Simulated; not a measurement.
# Molecular dynamics of SnO$_{2}$ (part 1 of 3)

SnO$_{2}$ (P1, 24 atoms in the cell), computed with DFT PBEsol, scalar-relativistic, plane waves, PAW, PAW set soft_1, no spin polarisation.

The structure derives from an entry of the Crystallography Open Database. It belongs to a series of runs on one base structure; here: dynamics from the last frame of the run before.

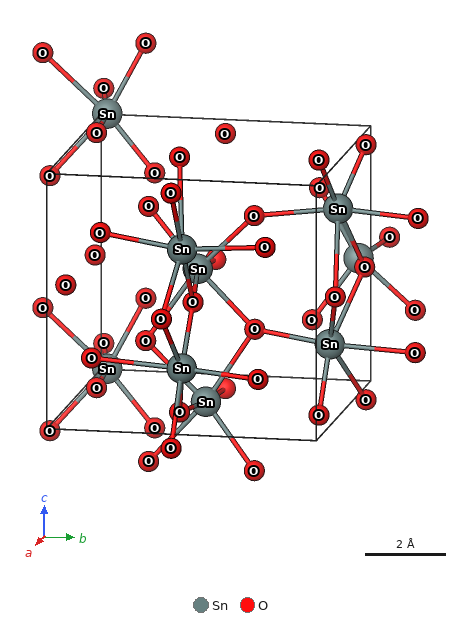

*The input geometry (ball-and-stick view of the cell of the calculation, seen slightly off an axis; bonded neighbours outside the cell are drawn too). An atom can appear more than once, as a periodic image.*

## Summary

```tsv
quantity	value
outcome	finished
mean temperature over the second half	832 K
trajectory	120 steps, 180 fs
ensemble	nvt_langevin
temperature in the input	1600.0 K
time step	1.5 fs
space group of the start (tolerance 0.01 Å)	P1 (1)
electrons treated	208
potential energy (free energy of the electrons) (last step)	−56570.3152 eV
Fermi energy (last step)	8.554 eV
largest force (length of the vector) (last step)	3.294 eV/Å
hardware	4 threads of Intel Xeon @ 2.50GHz (Skylake/Cascade Lake), 12 GiB of memory available, shared host
wall time	27 min (CPU time 1.7 h)
peak memory	1.8 GiB
```

The program warns: the PAW datasets were made with another functional. The input asks for low accuracy. So short a trajectory is not equilibrated. The logged temperature at the start can lie below the typed one, since it is counted over all degrees of freedom. The thermostat's set value was ramped during the run, so the run isn't at equilibrium.

## The input
```yaml
accuracy: low
crystal:
  lattice:
    - [-4.890272, -4.890272, 0.0]
    - [4.890272, -4.890272, 0.0]
    - [0.0, 0.0, 6.578515]
  atoms:
    - { symbol: Sn, position: [0.50727663, 0.49135554, 0.01365642] }
    - { symbol: Sn, position: [-0.01614005, 0.49772339, 0.25594697] }
    - { symbol: O, position: [0.18725325, 0.4992094, -0.00939364] }
    - { symbol: O, position: [-0.03835676, 0.1583208, 0.27584173] }
    - { symbol: O, position: [0.79736753, 0.45184241, 0.03859611] }
    - { symbol: O, position: [0.04387863, 0.79277645, 0.24084717] }
    - { symbol: Sn, position: [0.50770919, 0.46108476, 0.53337885] }
    - { symbol: Sn, position: [-0.00707849, 0.50096212, 0.72549385] }
    - { symbol: O, position: [0.19134177, 0.46418753, 0.49611381] }
    - { symbol: O, position: [0.00250833, 0.19966767, 0.77917718] }
    - { symbol: O, position: [0.7873399, 0.50008092, 0.4694657] }
    - { symbol: O, position: [0.05098768, 0.82074028, 0.761469] }
    - { symbol: Sn, position: [0.00717214, 0.02436135, 0.00403325] }
    - { symbol: Sn, position: [0.53485252, -0.0434465, 0.26720106] }
    - { symbol: O, position: [0.67418203, -0.05561864, 0.02139342] }
    - { symbol: O, position: [0.48957206, 0.66898244, 0.301825] }
    - { symbol: O, position: [0.32083672, 0.04782992, 0.00396292] }
    - { symbol: O, position: [0.52356223, 0.27120445, 0.24641993] }
    - { symbol: Sn, position: [0.00795444, -0.04303522, 0.48164987] }
    - { symbol: Sn, position: [0.49404174, -0.02078269, 0.79063419] }
    - { symbol: O, position: [0.71419536, 0.01305782, 0.4975408] }
    - { symbol: O, position: [0.53689523, 0.67687717, 0.75881352] }
    - { symbol: O, position: [0.33591154, 0.04586438, 0.52776902] }
    - { symbol: O, position: [0.49589804, 0.27647479, 0.76651939] }
basis:
  ecutwfc: 420.0
kpoints:
  mp_grid: { grid: [3, 3, 3] }
hamiltonian:
  xc: pbesol
  pseudopotentials: { kind: paw, paw: { folder: soft_1 } }
scf:
  occupations: { method: fermi_dirac, width: 0.17 }
  lower_state_search: "off"
md:
  timestep: 1.5
  n_steps: 120
  ensemble: nvt_langevin
  temperature: 1600.0
  initial_velocities: maxwell_boltzmann
  seed: 838227
  friction: 0.02
  temperature_schedule:
    - { n_steps: 90, end_temperature: 300.0 }
    - { n_steps: 30, end_temperature: 300.0 }
```

Command:
```bash
dft run input.yaml --threads 4 --pin off --max-ram 10240MiB --backend cpu --events-out ev --progress --plain --runs-dir out
```

## The program's output
```
Warning: md: disabling space-group detection — thermal motion breaks the input geometry's symmetry, so no spatial operation reduces the k-mesh or symmetrises the density; time reversal is kept, so that k and −k are solved as one point where they differ and the mesh holds both, and exact exchange and, on two spinor components, a DFT+U term hold to it where the run has them: on two components no moment then forms, and a state that bears one, which a typed moment (crystal.atoms[].spin; refused beside efield: under a hybrid functional) reaches, can lie lower, under hf by electronvolts; crystal.symmetry.detect: false (a key that needs symmetry detection or time reversal refuses this as the deck is read) with time_reversal: false beside it drops time reversal too
Warning: [file] the record states the generating functional pbe (its physics header spells it `PBE`), which answers neither for hamiltonian.xc's functional nor for the pbesol family's — results may be inconsistent (PPs are generated against a specific XC)
Warning: [file] the record states the generating functional pbe (its physics header spells it `PBE`), which answers neither for hamiltonian.xc's functional nor for the pbesol family's — results may be inconsistent (PPs are generated against a specific XC)
band count auto-derived: 131 (N_el = 208.0; filled up to band 104; 128 by the electrons, moments and atoms)
Engine: dft, x86_64-unknown-linux-gnu
Pseudopotentials: kind: paw
Pseudopotential: Sn, paw, valence charge 14, recommended cutoff 420 eV (normal), [file]
Pseudopotential: O, paw, valence charge 6, recommended cutoff 420 eV (normal), [file]
Functional definition: PBEsol
  exchange = pbesol_x
  correlation = pbesol_c
Crystal: 24 atoms, lattice volume = 314.647 Å³
Basis set: ecut = 420 eV, 6089 PW (Γ), exchange–correlation on 96×96×90 points (8 copies of the dense FFT grid, shifted against one another)
Bands: 131, of which v1, the nominal top of the filled ones, is band 104 counted from 1 (103 counted from 0)
Symmetry: 1 space group operations
k-points: 14 of 27 (time reversal used)
Non-local potential: Sn, projectors of the file, l = 0: 2, l = 1: 2, l = 2: 2, l = 3: 1
Non-local potential: O, projectors of the file, l = 0: 2, l = 1: 2, l = 2: 1
PAW form: soft (Blöchl's): semilocal exchange-correlation on the pseudo side does not see the compensation charge
PAW frozen core: Sn, regenerated for the run's functional, and the local potential with it (the file was generated under x = pbe(κ = 0.804, μ = 0.2195149727645171), c = pbe(β = 0.06672455060314922))
PAW frozen core: O, regenerated for the run's functional, and the local potential with it (the file was generated under x = pbe(κ = 0.804, μ = 0.2195149727645171), c = pbe(β = 0.06672455060314922))
PAW one-centre angular grid: Sn, 590 points (default); XC on 64 Gauss nodes
PAW one-centre angular grid: O, 110 points (default); XC on 64 Gauss nodes
Initial density: superposition of atomic densities (chi_scale 0.1, normalization cell, long waves kept (reshape's long-wave potential 0.18 eV rms))
Initial wavefunctions: pseudopotential atomic-orbital guess
Functional: x = pbesol(κ = 0.804, μ = 0.12345679012345678), c = pbesol(β = 0.046)
SCF iter   1: F=—  HF=-56567.561677 eV  |F-HF|=—  |Δ(HF+E_count)|=         —  Δρ=6.30e-2  dr2=9.01e0  ethr=3.10e-3  ⟨swp⟩=5.1  Hψ=7093  notcnv=0  defer=115
preconditioner: auto → Resta (q_TF=auto, 2.546 Å⁻¹)  ε∞=3.5  [insulator: Δε(μ)=0.992 eV  Ē_g=19.168 eV  σ=0.170 eV  W_gap=0.88  n_scr=80 (ndim 8)  ℏωp=30.2 eV  f_vac=0.003  D(μ)=0.53/eV (n_scr^D=0)  ε∞_Penn≈3.5]
SCF iter   2: F=—  HF=-56566.041183 eV  |F-HF|=—  |Δ(HF+E_count)|=    1.52e0  Δρ=3.28e-2  dr2=2.61e0  ethr=3.10e-3  ⟨swp⟩=2.9  Hψ=3266  notcnv=0  defer=172
SCF iter   3: F=—  HF=-56565.550715 eV  |F-HF|=—  |Δ(HF+E_count)|=   4.90e-1  Δρ=4.28e-3  dr2=4.99e-2  ethr=1.26e-3  ⟨swp⟩=3.0  Hψ=3311  notcnv=0  defer=172
SCF iter   4: F=—  HF=-56565.560523 eV  |F-HF|=—  |Δ(HF+E_count)|=   9.81e-3  Δρ=1.01e-3  dr2=3.21e-3  ethr=2.40e-5  ⟨swp⟩=2.6  Hψ=3160  notcnv=0  defer=172
SCF iter   5: F=—  HF=-56565.563135 eV  |F-HF|=—  |Δ(HF+E_count)|=   2.61e-3  Δρ=2.60e-4  dr2=2.53e-4  ethr=1.54e-6  ⟨swp⟩=2.0  Hψ=2313  notcnv=0  defer=172
SCF iter   6: F=—  HF=-56565.563324 eV  |F-HF|=—  |Δ(HF+E_count)|=   1.89e-4  Δρ=6.65e-5  dr2=1.53e-5  ethr=1.22e-7  ⟨swp⟩=2.0  Hψ=2335  notcnv=0  defer=172
SCF iter   7: F=—  HF=-56565.563204 eV  |F-HF|=—  |Δ(HF+E_count)|=   1.21e-4  Δρ=1.52e-5  dr2=8.33e-7  ethr=7.36e-9  ⟨swp⟩=2.0  Hψ=2801  notcnv=0  defer=172
SCF iter   8: F=—  HF=-56565.563204 eV  |F-HF|=—  |Δ(HF+E_count)|=   4.81e-7  Δρ=4.24e-6  dr2=5.62e-8  ethr=4.01e-10  ⟨swp⟩=2.0  Hψ=3078  notcnv=0  defer=172
SCF iter   9: F=-56565.563204 eV  HF=-56565.563204 eV  |F-HF|=8.29e-10  |Δ(HF+E_count)|=   2.99e-8  Δρ=1.46e-6  dr2=6.59e-9  ethr=1.15e-11  ⟨swp⟩=5.0  Hψ=6767  notcnv=0
SCF 1 converged in 9 iterations: F = -56565.563204 eV  dr2 = 6.59e-9
  greatest PAW one-centre occupation: 0.996 electrons in one spin orbital (limit 2), on the Sn atom at site 19 (counted from 0), in its partial waves of l = 2
md step     0: t =     0.00 fs  T =  1533.3 K (target 1600.0 K)  F+E_penalty+E_count = -56565.56320421 eV  E_kin = 4.756768 eV  (9 SCF iters)
Initial density: handed on by an earlier stage of this run
Initial wavefunctions: those handed on with the density
iter 1 solved again at ethr=8.67e-6 eV; its pass at ethr=3.10e-3 eV (dr2=1.80e-2 eV) is discarded
SCF iter   1: F=—  HF=-56565.531663 eV  |F-HF|=—  |Δ(HF+E_count)|=         —  Δρ=3.73e-3  dr2=1.84e-2  ethr=8.67e-6  ⟨swp⟩=3.4  Hψ=9590  notcnv=0
preconditioner: auto → Resta (q_TF=auto, 2.546 Å⁻¹)  ε∞=3.6  [insulator: Δε(μ)=0.993 eV  Ē_g=18.701 eV  σ=0.170 eV  W_gap=0.89  n_scr=80 (ndim 8)  ℏωp=30.2 eV  f_vac=0.035  D(μ)=0.58/eV (n_scr^D=0)  ε∞_Penn≈3.6]
SCF iter   2: F=—  HF=-56565.529122 eV  |F-HF|=—  |Δ(HF+E_count)|=   2.54e-3  Δρ=1.92e-3  dr2=5.46e-3  ethr=8.67e-6  ⟨swp⟩=2.9  Hψ=2759  notcnv=0
SCF iter   3: F=—  HF=-56565.528699 eV  |F-HF|=—  |Δ(HF+E_count)|=   4.24e-4  Δρ=1.05e-3  dr2=2.24e-3  ethr=2.62e-6  ⟨swp⟩=2.0  Hψ=2528  notcnv=0
SCF iter   4: F=—  HF=-56565.528474 eV  |F-HF|=—  |Δ(HF+E_count)|=   2.25e-4  Δρ=3.54e-4  dr2=3.84e-4  ethr=1.08e-6  ⟨swp⟩=2.0  Hψ=2535  notcnv=0
SCF iter   5: F=—  HF=-56565.528425 eV  |F-HF|=—  |Δ(HF+E_count)|=   4.88e-5  Δρ=1.45e-4  dr2=6.40e-5  ethr=1.84e-7  ⟨swp⟩=2.0  Hψ=2529  notcnv=0
SCF iter   6: F=—  HF=-56565.528455 eV  |F-HF|=—  |Δ(HF+E_count)|=   2.96e-5  Δρ=6.00e-5  dr2=1.03e-5  ethr=3.08e-8  ⟨swp⟩=2.1  Hψ=2515  notcnv=0
SCF iter   7: F=—  HF=-56565.528346 eV  |F-HF|=—  |Δ(HF+E_count)|=   1.09e-4  Δρ=2.20e-5  dr2=1.19e-6  ethr=4.93e-9  ⟨swp⟩=2.0  Hψ=2343  notcnv=0
SCF iter   8: F=—  HF=-56565.528347 eV  |F-HF|=—  |Δ(HF+E_count)|=   6.89e-7  Δρ=1.53e-5  dr2=6.77e-7  ethr=5.70e-10  ⟨swp⟩=2.0  Hψ=2571  notcnv=0
SCF iter   9: F=—  HF=-56565.528347 eV  |F-HF|=—  |Δ(HF+E_count)|=  7.49e-10  Δρ=4.01e-6  dr2=5.30e-8  ethr=3.25e-10  ⟨swp⟩=2.0  Hψ=2276  notcnv=0
SCF iter  10: F=-56565.528347 eV  HF=-56565.528347 eV  |F-HF|=2.95e-9  |Δ(HF+E_count)|=   1.44e-8  Δρ=2.16e-6  dr2=1.43e-8  ethr=1.15e-11  ⟨swp⟩=5.0  Hψ=5901  notcnv=0
SCF 2 converged in 10 iterations: F = -56565.528347 eV  dr2 = 1.43e-8
md step     1: t =     1.50 fs  T =  1497.9 K (target 1592.8 K)  F+E_penalty+E_count = -56565.52834692 eV  E_kin = 4.646959 eV  (10 SCF iters)
[... from here on the SCF iterations and repeated set-up lines of each step are left out, up to the last step ...]
md step     2: t =     3.00 fs  T =  1431.9 K (target 1578.3 K)  F+E_penalty+E_count = -56565.49800047 eV  E_kin = 4.442062 eV  (10 SCF iters)
md step     3: t =     4.50 fs  T =  1392.7 K (target 1563.9 K)  F+E_penalty+E_count = -56565.54588742 eV  E_kin = 4.320375 eV  (10 SCF iters)
md step     4: t =     6.00 fs  T =  1306.3 K (target 1549.4 K)  F+E_penalty+E_count = -56565.66265968 eV  E_kin = 4.052485 eV  (10 SCF iters)
md step     5: t =     7.50 fs  T =  1353.4 K (target 1535.0 K)  F+E_penalty+E_count = -56565.85488252 eV  E_kin = 4.198449 eV  (8 SCF iters)
md step     6: t =     9.00 fs  T =  1457.2 K (target 1520.6 K)  F+E_penalty+E_count = -56566.13490853 eV  E_kin = 4.520558 eV  (8 SCF iters)
md step     7: t =    10.50 fs  T =  1430.5 K (target 1506.1 K)  F+E_penalty+E_count = -56566.43309589 eV  E_kin = 4.437832 eV  (8 SCF iters)
md step     8: t =    12.00 fs  T =  1550.2 K (target 1491.7 K)  F+E_penalty+E_count = -56566.72994226 eV  E_kin = 4.809104 eV  (8 SCF iters)
md step     9: t =    13.50 fs  T =  1666.2 K (target 1477.2 K)  F+E_penalty+E_count = -56567.01663132 eV  E_kin = 5.168987 eV  (7 SCF iters)
md step    10: t =    15.00 fs  T =  1869.8 K (target 1462.8 K)  F+E_penalty+E_count = -56567.26037483 eV  E_kin = 5.800525 eV  (10 SCF iters)
md step    11: t =    16.50 fs  T =  1939.9 K (target 1448.3 K)  F+E_penalty+E_count = -56567.45993415 eV  E_kin = 6.017928 eV  (8 SCF iters)
md step    12: t =    18.00 fs  T =  1972.6 K (target 1433.9 K)  F+E_penalty+E_count = -56567.61146206 eV  E_kin = 6.119582 eV  (7 SCF iters)
md step    13: t =    19.50 fs  T =  1997.8 K (target 1419.4 K)  F+E_penalty+E_count = -56567.69176647 eV  E_kin = 6.197791 eV  (8 SCF iters)
md step    14: t =    21.00 fs  T =  1957.9 K (target 1405.0 K)  F+E_penalty+E_count = -56567.71536560 eV  E_kin = 6.073841 eV  (8 SCF iters)
md step    15: t =    22.50 fs  T =  1954.5 K (target 1390.6 K)  F+E_penalty+E_count = -56567.69989811 eV  E_kin = 6.063457 eV  (8 SCF iters)
md step    16: t =    24.00 fs  T =  1862.4 K (target 1376.1 K)  F+E_penalty+E_count = -56567.63983384 eV  E_kin = 5.777567 eV  (7 SCF iters)
md step    17: t =    25.50 fs  T =  1812.8 K (target 1361.7 K)  F+E_penalty+E_count = -56567.54708225 eV  E_kin = 5.623676 eV  (8 SCF iters)
md step    18: t =    27.00 fs  T =  1903.3 K (target 1347.2 K)  F+E_penalty+E_count = -56567.45612833 eV  E_kin = 5.904517 eV  (8 SCF iters)
md step    19: t =    28.50 fs  T =  1867.3 K (target 1332.8 K)  F+E_penalty+E_count = -56567.35006181 eV  E_kin = 5.792680 eV  (8 SCF iters)
md step    20: t =    30.00 fs  T =  1811.4 K (target 1318.3 K)  F+E_penalty+E_count = -56567.21835138 eV  E_kin = 5.619311 eV  (10 SCF iters)
md step    21: t =    31.50 fs  T =  1795.8 K (target 1303.9 K)  F+E_penalty+E_count = -56567.09804184 eV  E_kin = 5.570945 eV  (8 SCF iters)
md step    22: t =    33.00 fs  T =  1719.4 K (target 1289.4 K)  F+E_penalty+E_count = -56567.01885925 eV  E_kin = 5.333966 eV  (8 SCF iters)
md step    23: t =    34.50 fs  T =  1668.3 K (target 1275.0 K)  F+E_penalty+E_count = -56567.00272308 eV  E_kin = 5.175576 eV  (8 SCF iters)
md step    24: t =    36.00 fs  T =  1729.3 K (target 1260.6 K)  F+E_penalty+E_count = -56567.02631909 eV  E_kin = 5.364779 eV  (8 SCF iters)
md step    25: t =    37.50 fs  T =  1758.6 K (target 1246.1 K)  F+E_penalty+E_count = -56567.02891610 eV  E_kin = 5.455516 eV  (7 SCF iters)
md step    26: t =    39.00 fs  T =  1729.9 K (target 1231.7 K)  F+E_penalty+E_count = -56567.02641093 eV  E_kin = 5.366432 eV  (8 SCF iters)
md step    27: t =    40.50 fs  T =  1694.5 K (target 1217.2 K)  F+E_penalty+E_count = -56567.06259818 eV  E_kin = 5.256722 eV  (8 SCF iters)
md step    28: t =    42.00 fs  T =  1733.9 K (target 1202.8 K)  F+E_penalty+E_count = -56567.12148514 eV  E_kin = 5.379098 eV  (7 SCF iters)
md step    29: t =    43.50 fs  T =  1677.0 K (target 1188.3 K)  F+E_penalty+E_count = -56567.18698248 eV  E_kin = 5.202329 eV  (8 SCF iters)
md step    30: t =    45.00 fs  T =  1605.1 K (target 1173.9 K)  F+E_penalty+E_count = -56567.27347701 eV  E_kin = 4.979543 eV  (10 SCF iters)
md step    31: t =    46.50 fs  T =  1501.5 K (target 1159.4 K)  F+E_penalty+E_count = -56567.33747965 eV  E_kin = 4.657987 eV  (8 SCF iters)
md step    32: t =    48.00 fs  T =  1435.5 K (target 1145.0 K)  F+E_penalty+E_count = -56567.34123856 eV  E_kin = 4.453340 eV  (8 SCF iters)
md step    33: t =    49.50 fs  T =  1365.7 K (target 1130.6 K)  F+E_penalty+E_count = -56567.32921987 eV  E_kin = 4.236699 eV  (7 SCF iters)
md step    34: t =    51.00 fs  T =  1335.0 K (target 1116.1 K)  F+E_penalty+E_count = -56567.32457502 eV  E_kin = 4.141611 eV  (8 SCF iters)
md step    35: t =    52.50 fs  T =  1350.4 K (target 1101.7 K)  F+E_penalty+E_count = -56567.32911012 eV  E_kin = 4.189294 eV  (7 SCF iters)
```
